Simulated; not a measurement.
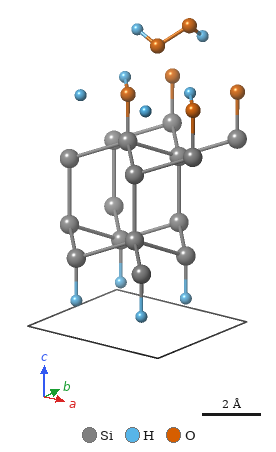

Starting structure of a slab of composition Si₈H₅O₃ (cut from the Fd-3m phase). Style: ball-and-stick. Shown: the cell of the calculation, outlined in the plane, without the vacuum (origin shifted), slightly off an axis.

Case: 1 H2O2 a cell, flat, over a bridge H-H site. The slab is the (1 1 1) face of Si with H2O2 on it. 8 atoms are held fixed.

Computed with an electronic-structure code, DFT PBE+D3(BJ), scalar-relativistic, plane waves, PAW.

Input
```yaml
crystal:
  lattice:
    - [7.6671877233, 0.0, 0.0]
    - [-3.8335938617, 6.639979344, 0.0]
    - [0.0, 0.0, 26.3340384587]
  atoms:
    - { symbol: Si, position: [0.6666666667, 0.3333333333, 0.3584714139] }
    - { symbol: Si, position: [0.6666666667, 0.8333333333, 0.3584714139] }
    - { symbol: Si, position: [0.1666666667, 0.3333333333, 0.3584714139] }
    - { symbol: Si, position: [0.1666666667, 0.8333333333, 0.3584714139] }
    - { symbol: Si, position: [0.5, 0.5, 0.388186912] }
    - { symbol: Si, position: [0.5, 0.0, 0.388186912] }
    - { symbol: Si, position: [0.0, 0.5, 0.388186912] }
    - { symbol: Si, position: [0.0, 0.0, 0.388186912] }
    - { symbol: Si, position: [0.002280381, 0.4966562205, 0.4771905783] }
    - { symbol: Si, position: [0.002280381, -0.0033437795, 0.4771905783] }
    - { symbol: Si, position: [0.502280381, 0.4966562205, 0.4771905783] }
    - { symbol: Si, position: [0.502280381, -0.0033437795, 0.4771905783] }
    - { symbol: Si, position: [0.8360589921, 0.6627935596, 0.5067517692] }
    - { symbol: Si, position: [0.8360589921, 0.1627935596, 0.5067517692] }
    - { symbol: Si, position: [0.3360589921, 0.6627935596, 0.5067517692] }
    - { symbol: Si, position: [0.3360589921, 0.1627935596, 0.5067517692] }
    - { symbol: H, position: [0.6667222137, 0.3329905314, 0.3014181028] }
    - { symbol: H, position: [0.6667222137, 0.8329905314, 0.3014181028] }
    - { symbol: H, position: [0.1667222137, 0.3329905314, 0.3014181028] }
    - { symbol: H, position: [0.1667222137, 0.8329905314, 0.3014181028] }
    - { symbol: O, position: [0.8450752003, 0.6535979069, 0.5706828749] }
    - { symbol: O, position: [0.8450752003, 0.1535979069, 0.5706828749] }
    - { symbol: O, position: [0.3450752003, 0.6535979069, 0.5706828749] }
    - { symbol: O, position: [0.3450752003, 0.1535979069, 0.5706828749] }
    - { symbol: H, position: [0.7790902601, 0.7167563526, 0.5880837425] }
    - { symbol: H, position: [0.7790902601, 0.2167563526, 0.5880837425] }
    - { symbol: H, position: [0.2790902601, 0.7167563526, 0.5880837425] }
    - { symbol: H, position: [0.2790902601, 0.2167563526, 0.5880837425] }
    - { symbol: O, position: [0.6680000908, 0.871245988, 0.6662031697] }
    - { symbol: O, position: [0.5290902601, 0.7167563526, 0.6404874026] }
    - { symbol: H, position: [0.6883130757, 0.9914086909, 0.6470948206] }
    - { symbol: H, position: [0.4025672447, 0.6736207799, 0.6595957517] }
basis:
  ecutwfc: 420
kpoints:
  mp_grid: { grid: [3, 3, 1] }
hamiltonian:
  xc: pbe
  dispersion: d3bj
scf:
  occupations: { method: gaussian, width: 0.05 }
output:
  forces: true
  eigenvalues: true
  write_density: true
  write_potential: true
  elf: true
  volumetric_format: npy
relax:
  adjacent_minimum: "off"
  f_tol: 0.04
  max_steps: 100
  constraints: [{ sites: [0, 1, 2, 3, 4, 5, 6, 7] }]
efield:
  axis: 3
  dipole_correction: true
  ramp_width: 0.04
```

Run as
```bash
dft run input.yaml --threads 4 --pin off --max-ram 10240MiB --backend cpu --events-out ev --progress --plain --runs-dir out
```

Predict the outcome.

Answer. The largest move is that of H32, 1.49 Å at 31° to the normal (−c side). Largest moves by element: H 1.49 Å, O 0.90 Å, Si 0.06 Å. The cell doesn't change. Near-neighbour distances that change, for instance: O29–O30 1.317 → 1.456 Å, Si7–Si9 2.344 → 2.291 Å, O21–H25 0.972 → 1.008 Å, Si5–Si11 2.344 → 2.376 Å. Bond angles that change, for instance: Si9–Si13–O21 105.3° → 99.4°, Si9–Si15–O23 111.4° → 106.6°, Si11–Si15–O23 105.3° → 109.4°. Over 12 geometry steps the energy falls by 1.493 eV per cell of the calculation. The largest force component left free by the constraints goes from 4.5 to 0.021 eV/Å. The run took 2.2 min on 4 threads of AMD EPYC 9R45 96-Core Processor (Zen 5) (shared host), peak memory 2.7 GiB.

After the run, drawn alike:

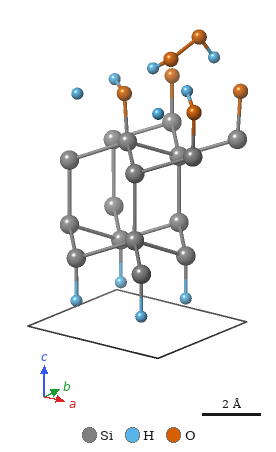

Limits of the set-up: the periodic images lie only 7.7 Å apart, so the values are limited by the cell's size.
